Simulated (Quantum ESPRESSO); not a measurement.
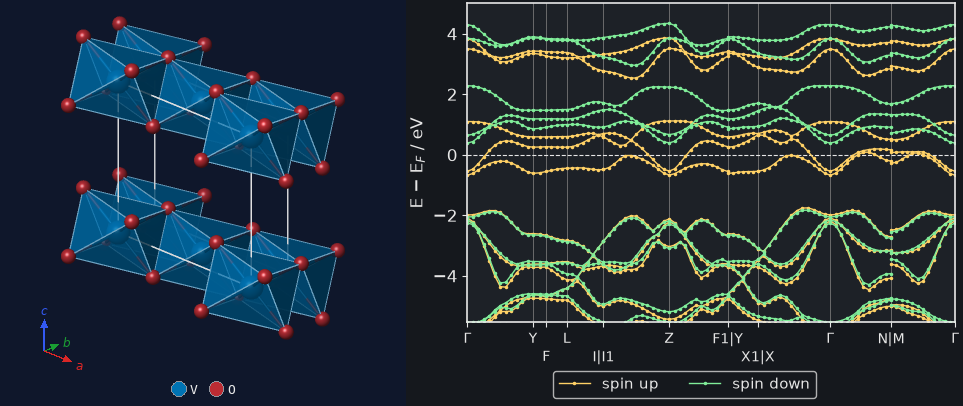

Band structure, beside the structure. Energies are counted from the Fermi level.

Calculation on VO$_{2}$, space group C2/m, 3 atoms in the primitive cell.

Level of theory: PBE, JTH 2.0 PBE, collinear spin, ferromagnetic start, no spin-orbit coupling, 8×8×5 k mesh, 490 eV cutoff, Fermi-Dirac smearing of 0.05 eV; code Quantum ESPRESSO 7.5.

Q: Metal or insulator? Look at both spins.

A: A half-metal: spin-up bands cross the Fermi level, while the spin-down bands leave a gap of 2.22 eV along the path around it. The cell's moment is 1.0 μB, a whole number as a half-metal requires.

Q: Which levels at Γ lie nearest to the Fermi level?

A: At Γ the nearest levels lie 0.54 eV below and 0.39 eV above the Fermi level.

The run ends ferromagnetic, with 1.00 μB a cell. Semilocal functionals often make such compounds metallic where correlation or magnetic order opens a gap, which also shifts bond lengths. The magnetic state is the one that this start led to; another may lie lower. The cell comes from a database of computed structures, and whether it is the stable form of this composition wasn't checked. Bands are joined in order of energy, so crossings between the computed points show as narrow gaps. In reduced coordinates of the cell that was run, Y is (−0.5, −0.5, 0), F is (−0.532, −0.532, 0.211), L is (−0.5, −0.5, 0.5), I is (−0.679, −0.321, 0.5), I1 is (−0.321, 0.321, 0.5), Z is (0, 0, 0.5), F1 is (−0.468, −0.468, 0.789) and X1 is (−0.647, −0.353, 0).

Run time: the Quantum ESPRESSO run behind this (3 atoms in its input) took 5.5 min (wall time) on one thread of Intel Xeon at 2.7 GHz. The host was shared with other jobs.
